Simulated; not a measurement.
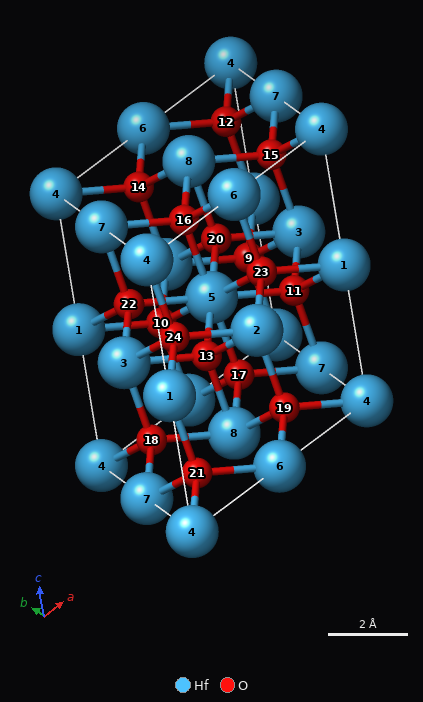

*The input geometry (ball-and-stick view of the cell of the calculation, seen slightly off an axis; atoms are numbered from 1 in the order of the input).*

Near neighbours in the crystal (not all of them lie inside the picture): Hf has 8 O at 2.21 Å; O has 4 Hf at 2.21 Å.

# Run report: HfO₂, molecular dynamics (part 1 of 3)

The run: molecular dynamics of HfO₂ (Fm-3m, 24 atoms in the cell). Method and program: DFT PBE, scalar-relativistic, plane waves, PAW, no spin polarisation.

The structure derives from an entry of the Crystallography Open Database. It belongs to a series of runs on one base structure; here: dynamics (NVT, Langevin thermostat) at 600 K, volume × 1.01. Figures and captions count atoms from 1; the log counts them from 0 in places.

## Input
```yaml
crystal:
  lattice:
    - [-5.1145472327, 5.1145472327, 0.0]
    - [-5.1145472327, 0.0, 5.1145472327]
    - [0.0, 5.1145472327, 5.1145472327]
  atoms:
    - { symbol: Hf, position: [1.0, 1.0, 0.5] }
    - { symbol: Hf, position: [0.5, 1.0, 0.5] }
    - { symbol: Hf, position: [1.0, 0.5, 0.5] }
    - { symbol: Hf, position: [1.0, 1.0, 0.0] }
    - { symbol: Hf, position: [0.5, 0.5, 0.5] }
    - { symbol: Hf, position: [0.5, 1.0, 0.0] }
    - { symbol: Hf, position: [1.0, 0.5, 0.0] }
    - { symbol: Hf, position: [0.5, 0.5, 0.0] }
    - { symbol: O, position: [0.875, 0.875, 0.375] }
    - { symbol: O, position: [0.375, 0.875, 0.375] }
    - { symbol: O, position: [0.875, 0.375, 0.375] }
    - { symbol: O, position: [0.875, 0.875, 0.875] }
    - { symbol: O, position: [0.375, 0.375, 0.375] }
    - { symbol: O, position: [0.375, 0.875, 0.875] }
    - { symbol: O, position: [0.875, 0.375, 0.875] }
    - { symbol: O, position: [0.375, 0.375, 0.875] }
    - { symbol: O, position: [0.625, 0.625, 0.125] }
    - { symbol: O, position: [0.125, 0.625, 0.125] }
    - { symbol: O, position: [0.625, 0.125, 0.125] }
    - { symbol: O, position: [0.625, 0.625, 0.625] }
    - { symbol: O, position: [0.125, 0.125, 0.125] }
    - { symbol: O, position: [0.125, 0.625, 0.625] }
    - { symbol: O, position: [0.625, 0.125, 0.625] }
    - { symbol: O, position: [0.125, 0.125, 0.625] }
basis:
  ecutwfc: 420
kpoints:
  mp_grid: { grid: [2, 2, 2], shift: [0.5, 0.5, 0.5] }
hamiltonian:
  xc: pbe
scf:
  occupations: { method: fermi_dirac, width: 0.0517 }
  lower_state_search: "off"
  convergence: { dr2_threshold: 1.0e-07 }
output:
  forces: true
  stress: true
md:
  timestep: 2.0
  n_steps: 93
  ensemble: nvt_langevin
  temperature: 600.0
  initial_velocities: maxwell_boltzmann
  seed: 41372
  friction: 0.02
```

Run on 4 threads of Arm Neoverse V1, 24 GiB of memory available, shared host.

Run as:
```bash
dft run input.yaml --threads 4 --pin off --max-ram 9216MiB --backend cpu --events-out ev --progress --plain --runs-dir out
```

## What the program printed
```
Warning: md: disabling space-group detection — thermal motion breaks the input geometry's symmetry, so no spatial operation reduces the k-mesh or symmetrises the density; time reversal is kept, so that k and −k are solved as one point where they differ and the mesh holds both, and exact exchange and, on two spinor components, a DFT+U term hold to it where the run has them: on two components no moment then forms, and a state that bears one, which a typed moment (crystal.atoms[].spin; refused beside efield: under a hybrid functional) reaches, can lie lower, under hf by electronvolts; crystal.symmetry.detect: false (a key that needs symmetry detection or time reversal refuses this as the deck is read) with time_reversal: false beside it drops time reversal too
Warning: output.stress: scf.convergence.dr2_threshold = 1e-7 eV (the SCF's general default) is looser than the 2.4e-9 eV advised for a printed stress (1e-10 eV for each atom of the cell: 24). What an SCF threshold leaves in a stress goes as its square root, and in the free energy as the threshold itself, and one threshold admits the most on a small cell: of the crystals measured, under no hybrid functional and no lock of the moments, on runs that ended without the residual-converged pass, on stresses that held no estimate of that error, the worst erred by over 100 MPa in a component at 1e-7 eV an atom and by under 5 at 1e-10. Set scf.convergence.dr2_threshold to 2.4e-9 eV or tighter. The threshold is an SCF's pass mark: one that does not reach it within its budget of iterations ends unconverged, or closes short of it on a stop that the run arms, and scf.convergence.dr2_threshold's page says what that costs each kind of run
Engine: dft, aarch64-unknown-linux-gnu
Pseudopotentials: kind: paw
Pseudopotential: Hf, paw, valence charge 26, recommended cutoff 420 eV (normal), Hf.paw
Pseudopotential: O, paw, valence charge 6, recommended cutoff 420 eV (normal), O.paw
Functional definition: PBE
  parameter kappa = 0.804
  parameter beta = 0.06672455060314922
  exchange = pbe_x(kappa = kappa, mu = beta*pi^2/3)
  correlation = pbe_c(beta = beta)
Crystal: 24 atoms, lattice volume = 267.579 Å³
Basis set: ecut = 420 eV, 5209 PW (Γ), exchange–correlation on 100×100×100 points (8 copies of the dense FFT grid, shifted against one another)
Bands: 183, of which v1, the nominal top of the filled ones, is band 152 counted from 1 (151 counted from 0)
Symmetry: 1 space group operations
k-points: 4 of 8 (time reversal used)
Non-local potential: Hf, projectors of the file, l = 0: 3, l = 1: 2, l = 2: 2, l = 3: 3
Non-local potential: O, projectors of the file, l = 0: 2, l = 1: 2, l = 2: 1
PAW form: soft (Blöchl's): semilocal exchange-correlation on the pseudo side does not see the compensation charge
PAW one-centre angular grid: Hf, 590 points (default); XC on 64 Gauss nodes
PAW one-centre angular grid: O, 110 points (default); XC on 64 Gauss nodes
Initial density: superposition of atomic densities (neutral atoms: chi_scale 0, normalization atom), corrected by the library's trained network
Initial wavefunctions: pseudopotential atomic-orbital guess
Functional: x = pbe(κ = 0.804, μ = 0.2195149727645171), c = pbe(β = 0.06672455060314922)
SCF iter   1: F=—  HF=-134891.257340 eV  |F-HF|=—  |Δ(HF+E_count)|=         —  Δρ=2.29e-3  dr2=9.95e-3  ethr=1.77e-3  ⟨swp⟩=5.2  Hψ=2290  notcnv=0  defer=18
preconditioner: auto → Resta (q_TF=auto, 2.787 Å⁻¹)  ε∞=5.6  [insulator: Δε(μ)=4.354 eV  Ē_g=18.034 eV  σ=0.052 eV  W_gap=1.00  n_scr=112 (ndim 8)  ℏωp=38.5 eV  f_vac=0.066  D(μ)=0.00/eV (n_scr^D=0)  ε∞_Penn≈5.6]
SCF iter   2: F=—  HF=-134891.260821 eV  |F-HF|=—  |Δ(HF+E_count)|=   3.48e-3  Δρ=9.72e-4  dr2=1.11e-3  ethr=3.27e-6  ⟨swp⟩=2.0  Hψ=1380  notcnv=0  defer=19
SCF iter   3: F=—  HF=-134891.262675 eV  |F-HF|=—  |Δ(HF+E_count)|=   1.85e-3  Δρ=5.64e-4  dr2=5.33e-4  ethr=3.66e-7  ⟨swp⟩=2.0  Hψ=1015  notcnv=0  defer=19
SCF iter   4: F=—  HF=-134891.263893 eV  |F-HF|=—  |Δ(HF+E_count)|=   1.22e-3  Δρ=1.56e-4  dr2=7.98e-5  ethr=1.75e-7  ⟨swp⟩=2.0  Hψ=1248  notcnv=0  defer=19
SCF iter   5: F=—  HF=-134891.263532 eV  |F-HF|=—  |Δ(HF+E_count)|=   3.61e-4  Δρ=8.25e-5  dr2=1.81e-5  ethr=2.62e-8  ⟨swp⟩=2.0  Hψ=1233  notcnv=0  defer=19
SCF iter   6: F=—  HF=-134891.264385 eV  |F-HF|=—  |Δ(HF+E_count)|=   8.54e-4  Δρ=2.34e-5  dr2=1.58e-6  ethr=5.96e-9  ⟨swp⟩=2.0  Hψ=1120  notcnv=0  defer=19
SCF iter   7: F=-134891.264388 eV  HF=-134891.264388 eV  |F-HF|=1.86e-8  |Δ(HF+E_count)|=   2.18e-6  Δρ=3.53e-6  dr2=1.65e-8  ethr=3.29e-11  ⟨swp⟩=3.8  Hψ=3173  notcnv=0
SCF 1 converged in 7 iterations: F = -134891.264388 eV  dr2 = 1.65e-8
  greatest PAW one-centre occupation: 0.999 electrons in one spin orbital (limit 2), on the Hf atom at site 7 (counted from 0), in its partial waves of l = 3
md step     0: t =     0.00 fs  T =   575.0 K  F+E_penalty+E_count = -134891.26438758 eV  E_kin = 1.783788 eV  P_inst = -1.6928 GPa  (7 SCF iters)
Initial density: handed on by an earlier stage of this run
Initial wavefunctions: those handed on with the density
iter 1 solved again at ethr=2.73e-6 eV; its pass at ethr=3.10e-3 eV (dr2=8.30e-3 eV) is discarded
SCF iter   1: F=—  HF=-134891.232297 eV  |F-HF|=—  |Δ(HF+E_count)|=         —  Δρ=2.39e-3  dr2=8.59e-3  ethr=2.73e-6  ⟨swp⟩=7.8  Hψ=3160  notcnv=0  defer=5
preconditioner: auto → Resta (q_TF=auto, 2.787 Å⁻¹)  ε∞=5.6  [insulator: Δε(μ)=4.308 eV  Ē_g=18.038 eV  σ=0.052 eV  W_gap=1.00  n_scr=112 (ndim 8)  ℏωp=38.5 eV  f_vac=0.070  D(μ)=0.00/eV (n_scr^D=0)  ε∞_Penn≈5.6]
SCF iter   2: F=—  HF=-134891.231693 eV  |F-HF|=—  |Δ(HF+E_count)|=   6.04e-4  Δρ=1.35e-3  dr2=2.90e-3  ethr=2.73e-6  ⟨swp⟩=2.5  Hψ=772  notcnv=0  defer=4
SCF iter   3: F=—  HF=-134891.231586 eV  |F-HF|=—  |Δ(HF+E_count)|=   1.07e-4  Δρ=4.65e-4  dr2=5.01e-4  ethr=9.54e-7  ⟨swp⟩=2.0  Hψ=1024  notcnv=0  defer=4
SCF iter   4: F=—  HF=-134891.231492 eV  |F-HF|=—  |Δ(HF+E_count)|=   9.46e-5  Δρ=9.25e-5  dr2=1.97e-5  ethr=1.65e-7  ⟨swp⟩=2.0  Hψ=1134  notcnv=0  defer=4
SCF iter   5: F=—  HF=-134891.231936 eV  |F-HF|=—  |Δ(HF+E_count)|=   4.45e-4  Δρ=3.68e-5  dr2=2.61e-6  ethr=6.49e-9  ⟨swp⟩=2.0  Hψ=1237  notcnv=0  defer=4
SCF iter   6: F=—  HF=-134891.231937 eV  |F-HF|=—  |Δ(HF+E_count)|=   3.14e-7  Δρ=1.73e-5  dr2=6.32e-7  ethr=8.57e-10  ⟨swp⟩=2.0  Hψ=1270  notcnv=0  defer=4
SCF iter   7: F=-134891.231937 eV  HF=-134891.231937 eV  |F-HF|=5.02e-8  |Δ(HF+E_count)|=   3.82e-7  Δρ=4.95e-6  dr2=6.62e-8  ethr=3.29e-11  ⟨swp⟩=3.5  Hψ=3135  notcnv=0
SCF 2 converged in 7 iterations: F = -134891.231937 eV  dr2 = 6.62e-8
  greatest PAW one-centre occupation: 0.999 electrons in one spin orbital (limit 2), on the Hf atom at site 2 (counted from 0), in its partial waves of l = 3
md step     1: t =     2.00 fs  T =   558.9 K  F+E_penalty+E_count = -134891.23193693 eV  E_kin = 1.733803 eV  P_inst = -1.6464 GPa  (7 SCF iters)
[... from here on the SCF iterations and repeated set-up lines of each step are left out, up to the last step ...]
SCF 3 converged in 7 iterations: F = -134891.134777 eV  dr2 = 6.50e-8
md step     2: t =     4.00 fs  T =   535.6 K  F+E_penalty+E_count = -134891.13477666 eV  E_kin = 1.661562 eV  P_inst = -1.4781 GPa  (7 SCF iters)
SCF 4 converged in 7 iterations: F = -134890.981925 eV  dr2 = 6.91e-8
md step     3: t =     6.00 fs  T =   518.9 K  F+E_penalty+E_count = -134890.98192523 eV  E_kin = 1.609813 eV  P_inst = -1.1881 GPa  (7 SCF iters)
SCF 5 converged in 7 iterations: F = -134890.797519 eV  dr2 = 6.55e-8
md step     4: t =     8.00 fs  T =   490.2 K  F+E_penalty+E_count = -134890.79751869 eV  E_kin = 1.520802 eV  P_inst = -0.8300 GPa  (7 SCF iters)
SCF 6 converged in 6 iterations: F = -134890.605165 eV  dr2 = 3.67e-8
md step     5: t =    10.00 fs  T =   454.2 K  F+E_penalty+E_count = -134890.60516520 eV  E_kin = 1.408975 eV  P_inst = -0.4351 GPa  (6 SCF iters)
SCF 7 converged in 6 iterations: F = -134890.420082 eV  dr2 = 3.08e-8
md step     6: t =    12.00 fs  T =   401.7 K  F+E_penalty+E_count = -134890.42008201 eV  E_kin = 1.246195 eV  P_inst = -0.0561 GPa  (6 SCF iters)
SCF 8 converged in 6 iterations: F = -134890.261320 eV  dr2 = 4.07e-8
md step     7: t =    14.00 fs  T =   327.0 K  F+E_penalty+E_count = -134890.26131993 eV  E_kin = 1.014330 eV  P_inst = 0.2364 GPa  (6 SCF iters)
SCF 9 converged in 6 iterations: F = -134890.148962 eV  dr2 = 6.85e-8
md step     8: t =    16.00 fs  T =   328.4 K  F+E_penalty+E_count = -134890.14896182 eV  E_kin = 1.018856 eV  P_inst = 0.5286 GPa  (6 SCF iters)
SCF 10 converged in 6 iterations: F = -134890.093119 eV  dr2 = 6.78e-8
md step     9: t =    18.00 fs  T =   378.1 K  F+E_penalty+E_count = -134890.09311886 eV  E_kin = 1.173086 eV  P_inst = 0.7779 GPa  (6 SCF iters)
SCF 11 converged in 7 iterations: F = -134890.078122 eV  dr2 = 7.14e-8
md step    10: t =    20.00 fs  T =   456.3 K  F+E_penalty+E_count = -134890.07812234 eV  E_kin = 1.415431 eV  P_inst = 0.9783 GPa  (7 SCF iters)
SCF 12 converged in 6 iterations: F = -134890.078341 eV  dr2 = 2.55e-8
md step    11: t =    22.00 fs  T =   485.0 K  F+E_penalty+E_count = -134890.07834150 eV  E_kin = 1.504592 eV  P_inst = 1.0968 GPa  (6 SCF iters)
SCF 13 converged in 6 iterations: F = -134890.081798 eV  dr2 = 3.38e-8
md step    12: t =    24.00 fs  T =   455.5 K  F+E_penalty+E_count = -134890.08179811 eV  E_kin = 1.413006 eV  P_inst = 1.1300 GPa  (6 SCF iters)
SCF 14 converged in 6 iterations: F = -134890.095511 eV  dr2 = 2.49e-8
md step    13: t =    26.00 fs  T =   406.8 K  F+E_penalty+E_count = -134890.09551123 eV  E_kin = 1.261926 eV  P_inst = 1.0976 GPa  (6 SCF iters)
SCF 15 converged in 5 iterations: F = -134890.099405 eV  dr2 = 9.33e-8
md step    14: t =    28.00 fs  T =   414.5 K  F+E_penalty+E_count = -134890.09940520 eV  E_kin = 1.285755 eV  P_inst = 1.1287 GPa  (5 SCF iters)
SCF 16 converged in 6 iterations: F = -134890.087858 eV  dr2 = 4.33e-8
md step    15: t =    30.00 fs  T =   407.3 K  F+E_penalty+E_count = -134890.08785759 eV  E_kin = 1.263658 eV  P_inst = 1.1557 GPa  (6 SCF iters)
SCF 17 converged in 6 iterations: F = -134890.097028 eV  dr2 = 8.88e-8
md step    16: t =    32.00 fs  T =   451.0 K  F+E_penalty+E_count = -134890.09702811 eV  E_kin = 1.398981 eV  P_inst = 1.2392 GPa  (6 SCF iters)
SCF 18 converged in 6 iterations: F = -134890.117915 eV  dr2 = 3.96e-8
md step    17: t =    34.00 fs  T =   457.1 K  F+E_penalty+E_count = -134890.11791486 eV  E_kin = 1.418085 eV  P_inst = 1.2823 GPa  (6 SCF iters)
SCF 19 converged in 6 iterations: F = -134890.152404 eV  dr2 = 3.21e-8
md step    18: t =    36.00 fs  T =   547.3 K  F+E_penalty+E_count = -134890.15240414 eV  E_kin = 1.697817 eV  P_inst = 1.4519 GPa  (6 SCF iters)
SCF 20 converged in 6 iterations: F = -134890.191687 eV  dr2 = 6.10e-8
md step    19: t =    38.00 fs  T =   521.0 K  F+E_penalty+E_count = -134890.19168668 eV  E_kin = 1.616157 eV  P_inst = 1.5352 GPa  (6 SCF iters)
SCF 21 converged in 7 iterations: F = -134890.209936 eV  dr2 = 7.80e-8
md step    20: t =    40.00 fs  T =   558.4 K  F+E_penalty+E_count = -134890.20993572 eV  E_kin = 1.732441 eV  P_inst = 1.7855 GPa  (7 SCF iters)
SCF 22 converged in 6 iterations: F = -134890.207749 eV  dr2 = 3.73e-8
md step    21: t =    42.00 fs  T =   572.4 K  F+E_penalty+E_count = -134890.20774875 eV  E_kin = 1.775812 eV  P_inst = 2.0921 GPa  (6 SCF iters)
SCF 23 converged in 6 iterations: F = -134890.209018 eV  dr2 = 3.80e-8
md step    22: t =    44.00 fs  T =   588.7 K  F+E_penalty+E_count = -134890.20901806 eV  E_kin = 1.826416 eV  P_inst = 2.4429 GPa  (6 SCF iters)
SCF 24 converged in 6 iterations: F = -134890.223345 eV  dr2 = 3.10e-8
md step    23: t =    46.00 fs  T =   612.0 K  F+E_penalty+E_count = -134890.22334515 eV  E_kin = 1.898628 eV  P_inst = 2.8062 GPa  (6 SCF iters)
SCF 25 converged in 6 iterations: F = -134890.223270 eV  dr2 = 4.36e-8
md step    24: t =    48.00 fs  T =   606.5 K  F+E_penalty+E_count = -134890.22326970 eV  E_kin = 1.881471 eV  P_inst = 3.1574 GPa  (6 SCF iters)
SCF 26 converged in 6 iterations: F = -134890.208769 eV  dr2 = 4.27e-8
md step    25: t =    50.00 fs  T =   589.3 K  F+E_penalty+E_count = -134890.20876945 eV  E_kin = 1.828174 eV  P_inst = 3.5181 GPa  (6 SCF iters)
SCF 27 converged in 6 iterations: F = -134890.206063 eV  dr2 = 4.03e-8
md step    26: t =    52.00 fs  T =   681.1 K  F+E_penalty+E_count = -134890.20606271 eV  E_kin = 2.112786 eV  P_inst = 3.9983 GPa  (6 SCF iters)
SCF 28 converged in 6 iterations: F = -134890.196636 eV  dr2 = 5.78e-8
```

The PBE dynamics run behind this (24 atoms in its input) took 11 min of wall time on 4 threads of Arm Neoverse V1. The machine was shared with other jobs. The program was a development build.
